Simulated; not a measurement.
```yaml
crystal:
  lattice:
    - [1.44114, 2.49613, 0.03934]
    - [4.98717, -2.87935, -0.00002]
    - [-0.03111, -0.05392, -5.29572]
  atoms:
    - { symbol: Hf, position: [0.00000, 0.32792, 0.75000] }
    - { symbol: Hf, position: [0.50000, 0.82792, 0.75000] }
    - { symbol: Hf, position: [0.00000, 0.67208, 0.25000] }
    - { symbol: Hf, position: [0.50000, 0.17208, 0.25000] }
```

Space group C2/c (the run itself found P-1); changed on purpose from its base cell (strained and moved within a subgroup); computed pressure about 3 GPa in this cell.

All numbers below come from DFT PBE, scalar-relativistic, plane waves, PAW.

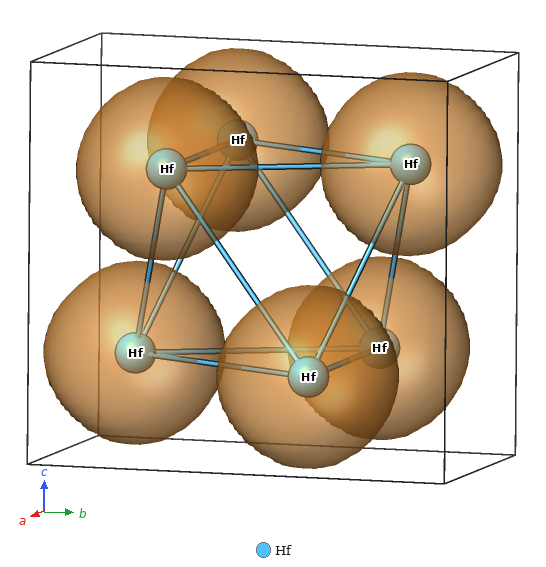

Hf. Isosurface of the valence pseudo-density at 0.3 e/Å³ (orange), seen slightly off an axis. Sticks mark near contacts.

Which contacts does the surface bridge?

Answer. At this value the density breaks into separate islands; it holds about 90 % of the electrons treated as valence (semicore included). It bridges none of the near contacts. It is pinched off along the sampled Hf–Hf (2.88 Å), Hf–Hf (3.11 Å), Hf–Hf (3.18 Å) and Hf–Hf (3.22 Å) contacts. On the grid the lowest density along these lines, outside the cores, is 0.26 e/Å³ (Hf–Hf, 2.88 Å), 0.2 e/Å³ (Hf–Hf, 3.11 Å), 0.19 e/Å³ (Hf–Hf, 3.18 Å) and 0.19 e/Å³ (Hf–Hf, 3.22 Å).

Does the calculation give a band gap?

Answer. It is metallic or semimetallic at this level of theory: no gap opens.

Cost: the PBE single point behind this (2 atoms in its input) took 69 s of wall time on one thread (processor not recorded). Launch command: `dft run input.yaml --threads 1 --pin off --max-ram 1331MiB --backend cpu --events-out ev --progress --plain --runs-dir out`. The program was a development build.
